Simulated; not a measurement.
## WS2: geometry relaxation (part 2 of 2)

Continued. System: WS2 (P6₃/mmc, 6 atoms in the cell). Method: DFT PBE+D3(BJ), scalar-relativistic, plane waves, PAW, no spin polarisation; cutoff 420 eV, 12×12×4 k-mesh, Gaussian smearing of 0.02 eV. The structure derives from a Materials Project entry.

Geometry of the input (Å; fractional positions):
```
3.1541  0.0000  0.0000
-1.5770  2.7315  0.0000
0.0000  0.0000  12.1453
W  0.3333  0.6667  0.7500
W  0.6667  0.3333  0.2500
S  0.3333  0.6667  0.1203
S  0.6667  0.3333  0.6203
S  0.3333  0.6667  0.3797
S  0.6667  0.3333  0.8797
```

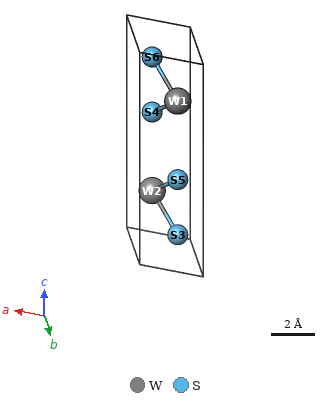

**Figure 1.** The geometry at step 2 of the log (ball-and-stick view of the cell of the calculation, seen at an oblique angle; atoms are numbered from 1 in the order of the input).

```
basis re-selected at this cell: Δ(F+E_penalty+E_count) = +1.799e-5 eV, ΔP = +0.000 GPa vs the last step (what re-selecting the basis moved, of the pressure what is left beyond the Pulay correction that the steps carried, after the strain that the cell walked since its last selection, with what the two solves' SCF thresholds leave and, on support functions, any second-order correction that the steps lacked; it is no measure of the basis error at this ecutwfc). This SCF's stress stands 1.72e-2 GPa from its target on what of the cell is left free (relax.cell.stress_tol is 5.00e-2 GPa) and its largest allowed force component is 4.13e-4 eV/Å (relax.f_tol is 5.00e-3 eV/Å): within both
SCF converged after 5 iterations
Free energy (F): -24385.320190 eV
Harris-Foulkes:  -24385.320190 eV  (|F-HF|=3.64e-12)
Internal energy: -24385.320190 eV  (E = F + TS)
E sigma→0 (E₀):  -24385.320190 eV
Fermi energy:    12.522856 eV
--- Per-component energies (eV) ---
  E_band       = -356.976259
  E_kinetic    = 1334.646438
  E_local      = -3356.804154  (includes V_loc(G=0)·N_el)
  E_nonlocal   = 114.825971
  E_hartree    = 1325.994011
  E_xc         = -925.249244
  E_vxc        = -831.366004  (∫ρ·V_xc dr)
  E_paw        = -19526.336005  (= ΣΔE_a)
  E_vpaw       = -270.266344  (= ΣTr[D̂ρ^β])
  E_aug_tail   = -0.000124  (compensation charges beyond the density's cutoff)
  E_ewald      = -3349.784584
  E_disp       = -2.612499  (pairwise vdW)
  E_smearing   = -0.000000  (= −TS)
  E_closure    = 0.000000  (closes the sum)
  Σ components = -24385.320190   (vs F -24385.320190, Δ=0.00e0)
--- Forces (eV/Å), atoms counted from 1 ---
  atom   1  W      0.00000000    -0.00000000     0.00000000
  atom   2  W      0.00000000     0.00000000     0.00000000
  atom   3  S      0.00000000     0.00000000     0.00041280
  atom   4  S      0.00000000    -0.00000000     0.00041280
  atom   5  S      0.00000000     0.00000000    -0.00041280
  atom   6  S      0.00000000    -0.00000000    -0.00041280
  max |Σ_I F_I| component: 1.16e-17 eV/Å
--- Stress (GPa, compression-positive) ---
       -0.004407      -0.000000       0.000000
        0.000000      -0.004407       0.000000
        0.000000       0.000000       0.017158
  P = ⅓ Tr σ = 0.0028 GPa (0.028 kbar)
--- Band table (eV; the first three rows and the last of 57) ---
  k-point 0: bands = ["-62.5125", "-62.5125", "-26.8133", "-26.8132", "-26.6312", "-26.6312", "-26.6312", "-26.6312", "-3.6329", "-3.3479", "-2.1253", "-1.5944", "4.3096", "5.5173", "8.0834", "8.5608", "8.5608", "8.5791", "8.5791", "9.7867", "9.7867", "9.8554", "9.8554", "10.6619", "10.7800", "12.0796", "14.3259", "14.3259", "14.3390", "14.3390", "14.3445", "14.3445"]
  k-point 1: bands = ["-62.5125", "-62.5125", "-26.8133", "-26.8132", "-26.6312", "-26.6312", "-26.6312", "-26.6312", "-3.5996", "-3.4014", "-2.0384", "-1.6666", "4.4502", "5.2793", "8.4081", "8.5634", "8.5634", "8.5763", "8.5763", "9.7967", "9.7967", "9.8453", "9.8453", "9.9488", "11.3454", "12.0062", "14.3141", "14.3141", "14.3211", "14.3211", "14.4010", "14.4010"]
  k-point 2: bands = ["-62.5125", "-62.5125", "-26.8132", "-26.8132", "-26.6312", "-26.6312", "-26.6312", "-26.6312", "-3.5099", "-3.5099", "-1.8459", "-1.8459", "4.8230", "4.8230", "8.5697", "8.5697", "8.5697", "8.5697", "9.1281", "9.1281", "9.8209", "9.8209", "9.8209", "9.8209", "11.7710", "11.7710", "14.3123", "14.3123", "14.3123", "14.3123", "14.4797", "14.4797"]
  k-point 56: bands = ["-62.4910", "-62.4910", "-26.9042", "-26.9042", "-26.8685", "-26.8685", "-26.7363", "-26.7363", "-0.9458", "-0.9458", "-0.8824", "-0.8824", "5.5141", "5.5141", "5.9139", "5.9139", "6.8327", "6.8327", "7.2060", "7.2060", "8.2914", "8.2914", "8.9048", "8.9048", "11.3679", "11.3679", "13.3352", "13.3352", "14.5765", "14.5765", "15.4385", "15.4385"]
--- Relaxed structure (2 steps of the walk, 2 accepted, 1 SCFs on fresh bases) ---
  F+E_penalty+E_count = -24385.32018966 eV   max|allowed force component| = 4.128e-4 eV/Å   (the final SCF, on the basis selected at the relaxed cell)
  cell:  # Å, volume = 104.5596 Å³
    - [3.154157816582502, 0.0, 0.0]
    - [-1.577078908291251, 2.7315807967057046, 0.0]
    - [0.0, 0.0, 12.135745348489117]
  atoms:
    - { symbol: W, position: [0.3333333333333333, 0.6666666666666666, 0.7499999999999999] }
    - { symbol: W, position: [0.6666666666666665, 0.3333333333333333, 0.24999999999999997] }
    - { symbol: S, position: [0.3333333333333333, 0.6666666666666666, 0.12024728412705696] }
    - { symbol: S, position: [0.6666666666666665, 0.3333333333333333, 0.6202472841270571] }
    - { symbol: S, position: [0.3333333333333333, 0.6666666666666666, 0.37975271587294296] }
    - { symbol: S, position: [0.6666666666666665, 0.3333333333333333, 0.8797527158729429] }
```

### Trajectory as extended XYZ (Å, eV, eV/Å), 3 frames, from step=1 to step=3
```
6
Lattice="3.1541 0.0000 0.0000 -1.5770 2.7315 0.0000 0.0000 0.0000 12.1453" Properties=species:S:1:pos:R:3:forces:R:3 step=1 energy=-24385.32019 pressure_GPa=-0.02
W     0.0000    1.8210    9.1090    0.0000   0.0000   0.0000
W     1.5770    0.9105    3.0363    0.0000   0.0000   0.0000
S     0.0000    1.8210    1.4614    0.0000   0.0000   0.0025
S     1.5770    0.9105    7.5341    0.0000   0.0000   0.0025
S     0.0000    1.8210    4.6112    0.0000   0.0000  -0.0025
S     1.5770    0.9105   10.6839    0.0000   0.0000  -0.0025
6
Lattice="3.1542 0.0000 0.0000 -1.5771 2.7316 0.0000 0.0000 0.0000 12.1357" Properties=species:S:1:pos:R:3:forces:R:3 step=2 energy=-24385.32021 pressure_GPa=0.00
W     0.0000    1.8211    9.1018    0.0000   0.0000   0.0000
W     1.5771    0.9105    3.0339    0.0000   0.0000   0.0000
S     0.0000    1.8211    1.4593    0.0000   0.0000   0.0004
S     1.5771    0.9105    7.5272    0.0000   0.0000   0.0004
S     0.0000    1.8211    4.6086    0.0000   0.0000  -0.0004
S     1.5771    0.9105   10.6765    0.0000   0.0000  -0.0004
6
Lattice="3.1542 0.0000 0.0000 -1.5771 2.7316 0.0000 0.0000 0.0000 12.1357" Properties=species:S:1:pos:R:3:forces:R:3 step=3 energy=-24385.32019 pressure_GPa=0.00
W     0.0000    1.8211    9.1018    0.0000   0.0000   0.0000
W     1.5771    0.9105    3.0339    0.0000   0.0000   0.0000
S     0.0000    1.8211    1.4593    0.0000   0.0000   0.0004
S     1.5771    0.9105    7.5272    0.0000   0.0000   0.0004
S     0.0000    1.8211    4.6086    0.0000   0.0000  -0.0004
S     1.5771    0.9105   10.6765    0.0000   0.0000  -0.0004
```

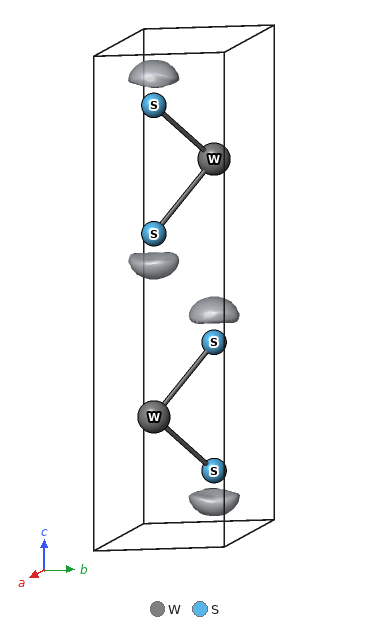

**Figure 2.** Isosurface of the electron localisation function at 0.9 (grey), seen slightly off an axis. Core shells and regions of very low density are left out. Sticks mark near contacts. The outline is the cell set on symmetry axes. Values along some short contacts: W–S (2.41 Å): the ELF is about 0.50 at the midpoint. In a PAW calculation such maps are meaningful between the atoms, not at the nuclei.

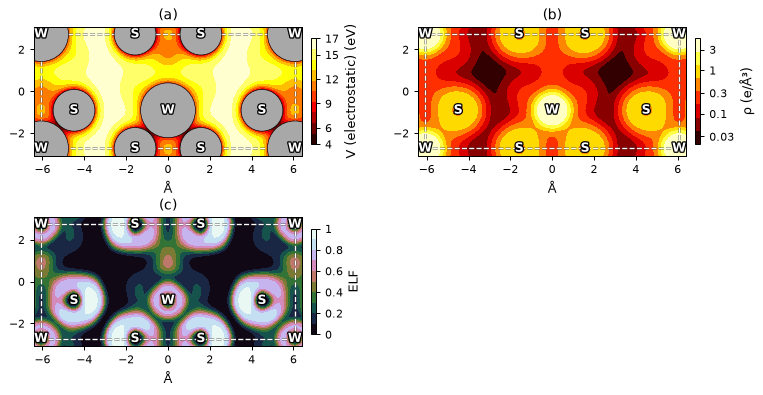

**Figure 3.** (a) electrostatic potential (local pseudopotential plus Hartree) felt by an electron; (b) valence electron density; (c) ELF on the (110) plane of the conventional cell. Grey discs, where drawn, cover atomic cores. Atoms in the plane: W and S. W–S (2.41 Å): the density is about 0.63 e/Å³ at the midpoint; the ELF is about 0.50 at the midpoint. Away from the nuclei the density in this plane falls to 0.02 e/Å³ at its lowest. The ELF has a maximum of about 0.55 in the space between the atoms. The strong features right at W lie inside the PAW spheres (semicore, d or f shells) and say nothing about bonding. Outside the cores the potential energy rises away from the atoms and is highest about 2.3 Å from the nearest atoms; outside the discs it spans about 12 eV, and its zero is arbitrary.

### Summary

| quantity | value |
| --- | --- |
| outcome | converged |
| space group (tolerance 0.01 Å) | P6₃/mmc (194) |
| electrons treated | 52 |
| free energy | −24385.3202 eV |
| Fermi energy | 12.523 eV |
| gap on the k-point mesh | 0.89 eV |
| pressure | 0.00 GPa |
| final volume | 104.56 Å³ |
| largest force (length of the vector) at the end | under 0.001 eV/Å |
| final cell | a = 3.154 Å, b = 3.154 Å, c = 12.136 Å, α = 90.00°, β = 90.00°, γ = 120.00° |
| wall time | 29 s |
| peak memory | 0.46 GiB |

Warnings of the run: the structure was made exactly symmetric. Spin–orbit coupling is left out, which matters for W.

Hardware used: one thread of Arm Neoverse V2. The host was shared with other jobs. The program was a development build.
